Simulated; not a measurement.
Take the following structure.

```
W Se
1.0
     3.32069    0.00000    0.00000
    -1.66035    2.87581    0.00000
     0.00000    0.00000   45.77198
W Se
6 12
Direct
  0.33333 0.66667 0.01833
  0.66667 0.33333 0.18500
  0.00000 0.00000 0.35166
  0.33333 0.66667 0.51833
  0.66667 0.33333 0.68500
  0.00000 0.00000 0.85166
  0.33333 0.66667 0.14834
  0.66667 0.33333 0.31500
  0.33333 0.66667 0.22166
  0.66667 0.33333 0.05499
  0.00000 0.00000 0.48167
  0.33333 0.66667 0.64834
  0.00000 0.00000 0.55499
  0.33333 0.66667 0.38832
  0.66667 0.33333 0.81500
  0.00000 0.00000 0.98167
  0.66667 0.33333 0.88832
  0.00000 0.00000 0.72166
```

What crystal do these data define?

The material is WSe₂. The symmetry is that of R3m (No. 160), on a rhombohedral (trigonal R) lattice. The cell comprises 6 formula units: 6 W, 12 Se. The W atoms are each bonded to six Se at 2.55 Å. About every Se there are three W in a trigonal pyramidal arrangement at 2.55 Å. Not all metal-metal contacts are counted. The bonds build WSe2 layers parallel to (001).

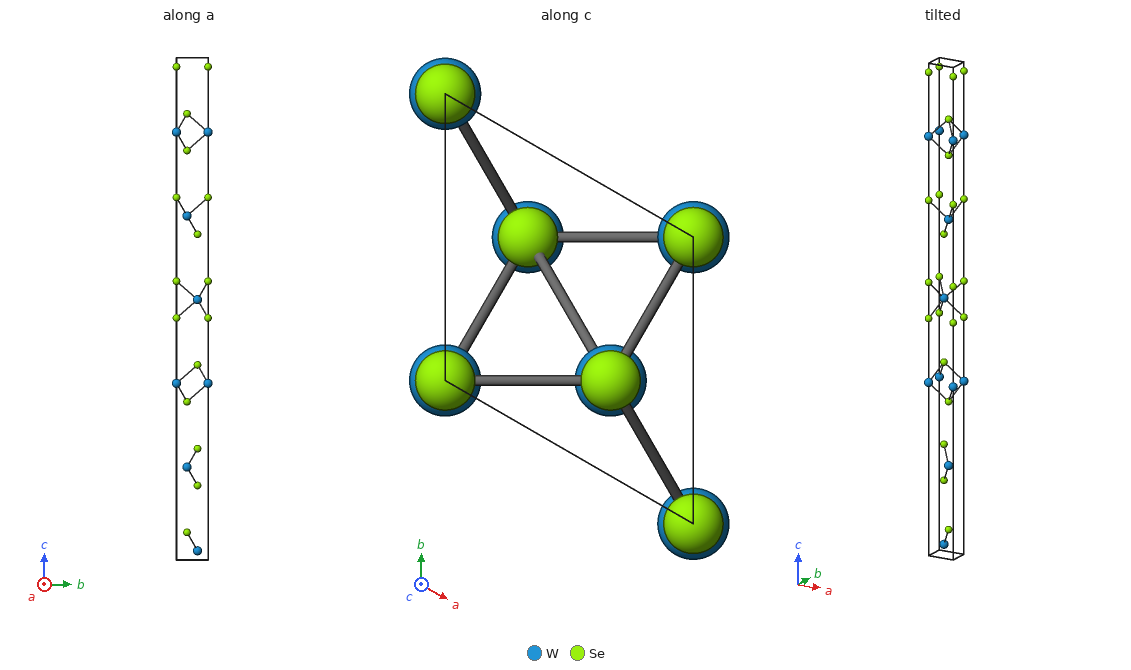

View along the a axis, along the c axis and slightly off an axis, drawn as a ball-and-stick model. The edges of the conventional unit cell are marked. Colours: tungsten blue, selenium green.

Starting structure: a structure as deposited in the Crystallography Open Database. The cell was then strained or its atoms displaced on purpose. It was run through an electronic-structure code as a DFT input.

The PBE single point behind this (6 atoms in its input) took 17 s (wall time) on 2 threads of Intel Xeon at 2.7 GHz, with a peak memory of 0.61 GiB. Launch command: `dft run input.yaml --threads 2 --pin off --max-ram 5120MiB --backend cpu --events-out ev --progress --plain --runs-dir out`. The host was shared with other jobs. The program was a development build.
